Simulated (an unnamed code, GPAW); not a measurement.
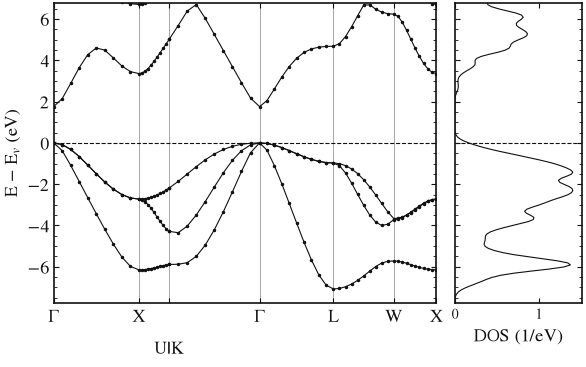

Band structure and density of states. Energies are counted from the top of the valence band. The DOS curve is built from the levels of the k mesh with Gaussians 0.55 eV wide, which also blur the band edges; ripples of that width can come from the mesh.

**Which of these calculations gave it?**
A. CdI2-type PtS$_{2}$, space group P-3m1 (No. 164), 3 atoms in the cell (a = 3.543 Å, c = 5.039 Å (hexagonal axes)); PBE0
B. zincblende GaN, space group F-43m (No. 216), 2 atoms in the primitive cell, relaxed with r2SCAN (cubic a = 4.498 Å); PBE
C. ScAlN$_{2}$, space group I4_1/amd, 8 atoms in the primitive cell (a = 4.399 Å, c = 8.397 Å (tetragonal axes)); PBE

B. The bands leave a gap. The gap along this path is 1.76 eV and direct: both edges lie at Γ. Three bands meet at the valence-band top at Γ: it is triply degenerate (spin aside). The top valence band spans 3.7 eV and the lowest conduction band 4.9 eV. A face-centred cubic lattice: the path Γ–X–U|K–Γ–L–W–X runs through the special points of its Brillouin zone.

Computed with the unnamed code: PBE, unnamed-code PAW set, no spin polarisation, no spin-orbit coupling, 10×10×10 k mesh, 420 eV cutoff.

LDA, GGA and most meta-GGA functionals understate gaps. The cell is at 6 GPa in this functional. The usual form of GaN is wurtzite.

Wall times: PBE band structure in the unnamed code (2 atoms), 1.6 s on 4 threads of Arm Neoverse V1; PBE0 band structure in the unnamed code (3 atoms), 3.8 min on one thread of Intel Xeon at 2.3 GHz. The hosts were shared, so the times are rough. The unnamed code was a development build.
